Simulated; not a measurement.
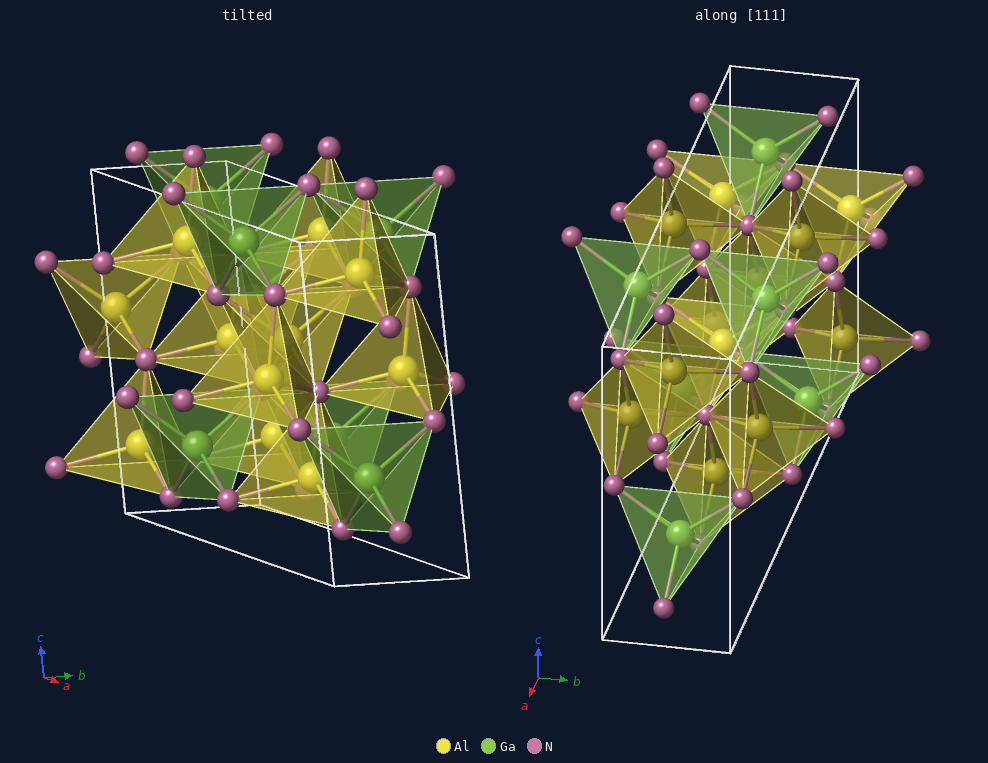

Shown here is a polyhedral view of the crystal, taken slightly off an axis and along [111]. Atoms at the boundary of the conventional unit cell (the box) are drawn once for each face, edge or corner they touch. Some neighbours outside the box are added.

- The formula is Al₂GaN₃.
- The atoms follow space group Cm (No. 8); the Bravais lattice is base-centred monoclinic.
- The cell holds 24 atoms (8 Al, 4 Ga, 12 N), Z = 4.
- The polyhedra are AlN4 tetrahedra and GaN4 tetrahedra; they share corners.
- Al bonds to four N in a tetrahedral arrangement. About every Ga there are four N in a tetrahedral arrangement.
- With all contacts inside bonding distance counted, the coordination numbers are N 4.
- The bonds build a three-dimensional framework.

The model was built from a structure listed in the Materials Project. Later steps of the study changed the cell or its atoms. The atoms were relaxed in a fixed cell with DFT PBEsol, scalar-relativistic, plane waves, PAW.

At this level of theory the cell isn't at rest (stretched, at -18 GPa), so its distances can differ from those at equilibrium, the more so the softer the solid.

Time and hardware: the PBEsol relaxation behind this (12 atoms in its input) needed 1.9 min on 2 threads of AMD EPYC 7R43 (Zen 3), with a peak memory of 0.74 GiB. Launch command: `dft run input.yaml --threads 2 --pin off --max-ram 5120MiB --backend cpu --events-out ev --progress --plain --runs-dir out`. The host was shared, so the time is rough. The program was a development build.
